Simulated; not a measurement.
A series of calculations on WS2

## 1. Relaxation

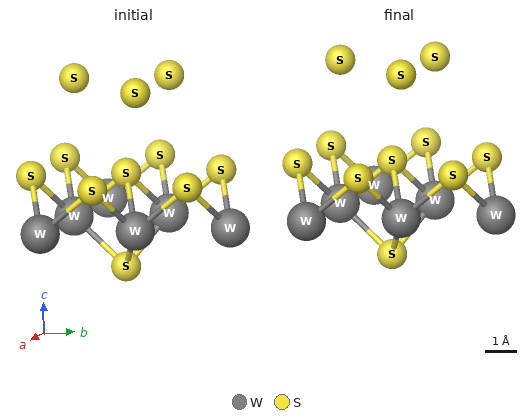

The structure of a crystal of WS$_{2}$ (set up in R3m) before (left) and after (right) a relaxation, at one scale.

A ball-and-stick model of the atoms within 4.2 Å of the atom that moves most (axes of the conventional cell (3 times the calculation's cell)), seen slightly off an axis. Lengths and directions refer to the drawn axes.

These are results of an electronic-structure code, DFT PBEsol, scalar-relativistic, plane waves, PAW, not measurements.

Input file:
```yaml
crystal:
  lattice:
    - [1.5790003843, 0.9116362969, 6.16333]
    - [-1.5790003843, 0.9116362969, 6.16333]
    - [0.0, -1.8232725938, 6.16333]
  atoms:
    - { symbol: W, position: [0.0, 0.0, 0.0] }
    - { symbol: S, position: [0.7503, 0.7503, 0.7503] }
    - { symbol: S, position: [0.581, 0.581, 0.581] }
basis:
  ecutwfc: 420
kpoints:
  mp_grid: { grid: [12, 12, 12] }
hamiltonian:
  xc: pbesol
scf:
  occupations: { method: gaussian, width: 0.02 }
output:
  forces: true
  stress: true
  eigenvalues: true
  write_density: true
  write_potential: true
  elf: true
  volumetric_format: npy
relax:
  adjacent_minimum: "off"
  f_tol: 0.005
  max_steps: 80
  cell: { stress_tol: 0.05 }
```

Launched with:
```bash
dft run input.yaml --threads 2 --pin off --max-ram 5120MiB --backend cpu --events-out ev --progress --plain --runs-dir out
```

Summarise the run.

Answer. Over 4 accepted moves (5 points after the start) the energy falls by 3.5 meV per atom. The largest force component goes from 0.6 to 0.00058 eV/Å. Pressure: −0.63 GPa at the start and −0.01 GPa at the end. The SCF was repeated once at an unchanged geometry on a basis and grid sized afresh for the cell, which shifted the energy by 0.1 meV per atom at most. The largest move relative to the cell is that of S3, 0.057 Å along −c. By element the largest moves are S 0.057 Å, W 0.013 Å. Cell: a = b 3.158 → 3.148 Å (−0.3 %), c 18.490 → 19.111 Å (+3.4 %). Volume +2.7 %. Near-neighbour distances that change, for instance: W1–S3 2.415 → 2.399 Å, W1–W1 3.158 → 3.148 Å, W1–S2 2.391 → 2.399 Å. The space group stays R3m (No. 160).

## 2. Relaxation

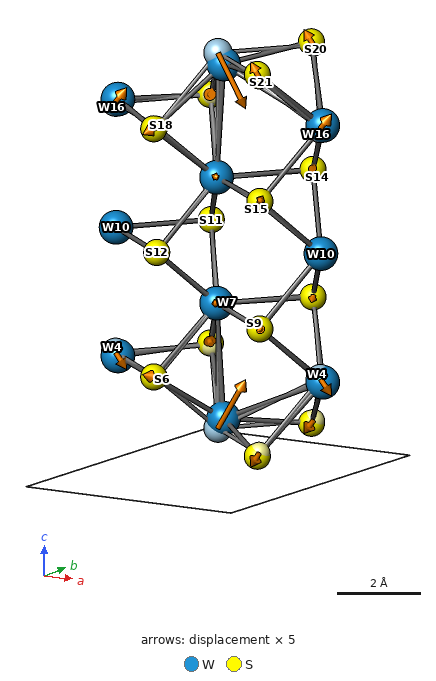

A relaxation of a slab of composition WS2 (cut from the R3m phase). The starting structure is drawn faded, the final one solid; orange arrows show the displacements, magnified 5 times.

The picture is a ball-and-stick view of the cell of the calculation, outlined in the plane, without the vacuum (origin shifted), seen from a free direction.

Case: (1 1 0) slab, atoms relaxed. The slab is the (1 1 0) face of WS2.

Method: DFT PBEsol, scalar-relativistic, plane waves, PAW. Settings: plane-wave cutoff 420 eV; k-point mesh 5 × 4 × 1; occupations gaussian; smearing width 0.05 eV; no spin polarisation; dipole correction; atoms relaxed in a fixed cell; force threshold 0.02 eV/Å; at most 60 steps.

### What did the optimiser do to the structure, and how much energy did it gain?

The largest moves relative to the layer's centre, 0.31 Å, are those of W atoms. By element the largest moves are W 0.31 Å, S 0.09 Å. The cell doesn't change. Among the contacts that change: W–W 3.148 → 2.878 Å, W–W 3.148 → 2.907 Å, W–W 3.148 → 3.270 Å, S–W 2.399 → 2.279 Å. Among the angles between lasting bonds that change: S–W–S 135.5° → 152.5°, W–W–S 90.0° → 101.2°, W–W–W 60.0° → 68.8°. After 6 geometry steps the energy has fallen by 1.174 eV per cell of the calculation. Largest force component: 2.6 eV/Å at the start, 0.0054 eV/Å at the end.

## 3. A change

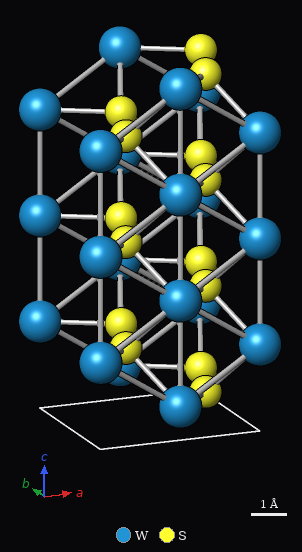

Reference structure: a (1 1 0) slab of WS$_{2}$ as cut from the relaxed bulk. A ball-and-stick model of the cell of the calculation, outlined in the plane, without the vacuum, seen slightly off an axis.

Computed with an electronic-structure code, DFT PBEsol, scalar-relativistic, plane waves, PAW. Set-up: plane-wave cutoff 420 eV; occupations gaussian; no spin polarisation. The k-mesh is chosen for each cell (12×12×12, 5×4×1). Smearing widths differ between the runs.

The variant: The atoms of the slab are relaxed at the bulk's in-plane cell.

Q: What is the effect?

A: The surface energy (mean of the two faces) falls from 2.41 to 2.14 J/m². The top spacing, between the WS2 and WS2 planes, goes from 1.57 to 1.53 Å (−3.1 %), the bottom one (WS2 to WS2) from 1.57 to 1.53 Å (−3.1 %). The top plane rumples by 0.35 Å. The cell stays as it was. The largest moves relative to the layer's centre, 0.31 Å, are those of W atoms. By element the largest moves are W 0.31 Å, S 0.09 Å. Among the bonded contacts that change: W–W 3.148 → 2.878 to 3.270 Å, S–W 2.399 → 2.277 to 2.442 Å.

Drawn alike, the variant:

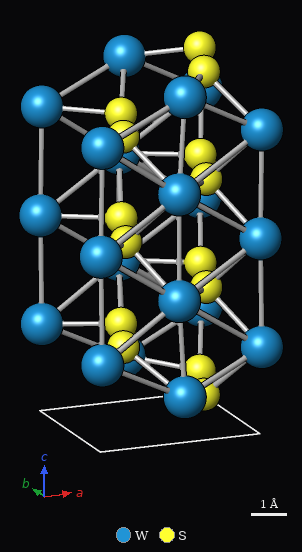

Wall time of the runs with 21 atoms in the input, where recorded: PBEsol single point, 90 s; PBEsol relaxation, 8.3 min. They ran on 2 threads of Arm Neoverse V2. This isn't a like-for-like benchmark. The hosts were shared, so the times are rough. The program was a development build.
